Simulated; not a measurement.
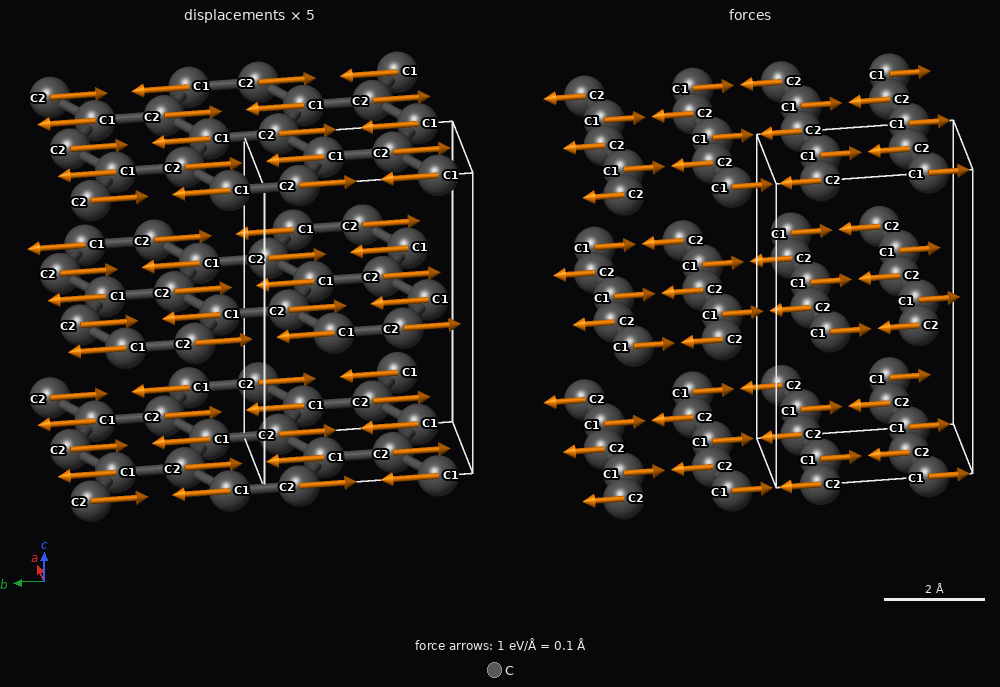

Left: a symmetric starting cell of C, with orange arrows for the displacements applied to it (without the part that the change of the cell carries along). Right: the displaced structure with the computed forces. Besides, the cell is strained by +1.1 % along c, −4.3 % along a, −5.6 % along b (volume −8.6 %). A ball-and-stick model of the conventional cell (4 times the calculation's cell), repeated 2 × 2 × 1 with one cell outlined, seen from a free direction. Lengths and directions refer to the drawn axes.

All numbers below come from an electronic-structure code, DFT PBEsol, scalar-relativistic, plane waves, PAW. (plane-wave cutoff 420 eV; k-point mesh 14 × 14 × 14; occupations gaussian; smearing width 0.02 eV; no spin polarisation)

Where do the forces point?

Answer. Atoms are displaced by 0.24 Å relative to the cell: C1 0.24 Å along +b. No relaxation follows. The starting cell wasn't computed here and needn't be at equilibrium, so the pressure needn't be due to the change alone. The pressure is 114.8 GPa (not all of it need come from the change, since the unchanged cell can be under pressure at this level too). The principal stresses (compression positive) are 260.9 GPa along a, 82.1 GPa along b, 1.3 GPa along c. The largest forces, 8.5 eV/Å, act on C1 and C2; on C1 it points along −b. The forces point straight back along the displacements (cosine −1.00). Some distances before and after: C–C 1.418 → 1.192 to 1.811 Å. The space group stays Fmmm (No. 69).

Run time: the PBEsol single point behind this (2 atoms in its input) took 3.7 s on one thread (processor not recorded). The program was a development build.
